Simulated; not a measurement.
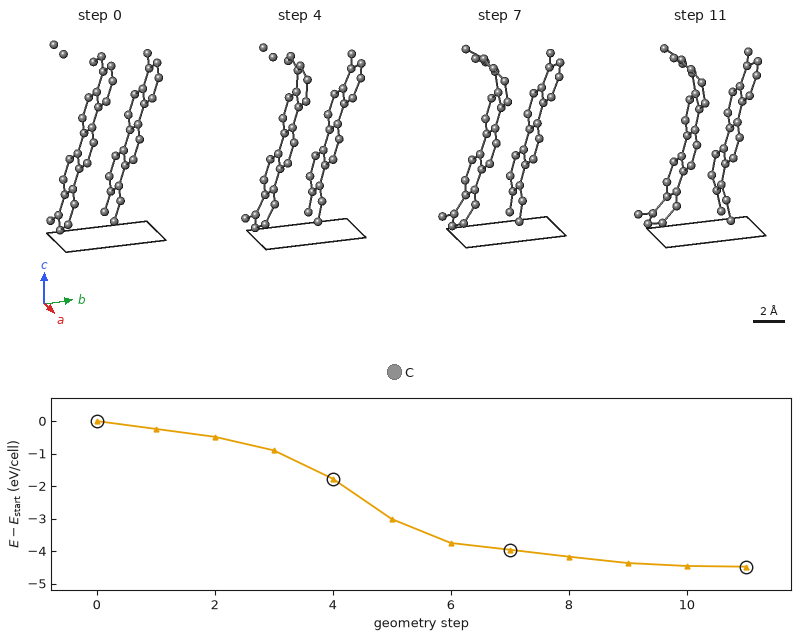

Frames of a relaxation of a slab of composition C (cut from the P6_3/mmc phase), marked on the history of the run. Style: ball-and-stick. Shown: the 2 × 1 repeat of the cell, outlined in the plane, without the vacuum (origin shifted), slightly off an axis.

Case: (1 0 1) slab, atoms relaxed. The slab is the (1 0 1) face of C.

All numbers below come from DFT PBE+D3(BJ), scalar-relativistic, plane waves, PAW. Settings: plane-wave cutoff 420 eV; k-point mesh 14 × 5 × 1; occupations gaussian; smearing width 0.1 eV; no spin polarisation; dipole correction; atoms relaxed in a fixed cell; force threshold 0.02 eV/Å; at most 60 steps.

Describe the path.

Answer. The run was cut off at its time limit before it had confirmed the relaxation, so the last structure need not be the relaxed one. After 11 geometry steps the energy has fallen by 4.480 eV per cell of the calculation. The largest force component goes from 2.5 to 0.38 eV/Å. A C atom moves most relative to the layer's centre: 1.36 Å within the plane. The cell doesn't change. Some distances before and after: C–C 3.369 → 1.433 Å, C–C 3.657 → 1.931 Å, C–C 1.423 → 1.449 Å. New bonds form, among them: C–C (3.37 → 1.43 Å). Among the angles between lasting bonds that change: C–C–C 120.0° → 117.4°. The run took 25 min on 2 threads of Arm Neoverse V1, on a shared host, peak memory 1.3 GiB. From step 0 to 4: a C atom moves most (0.73 Å), energy −1.772 eV per cell of the calculation. From step 4 to 7: a C atom moves most (0.48 Å), energy −2.187 eV per cell of the calculation. From step 7 to 11: a C atom moves most (0.77 Å), energy −0.521 eV per cell of the calculation.
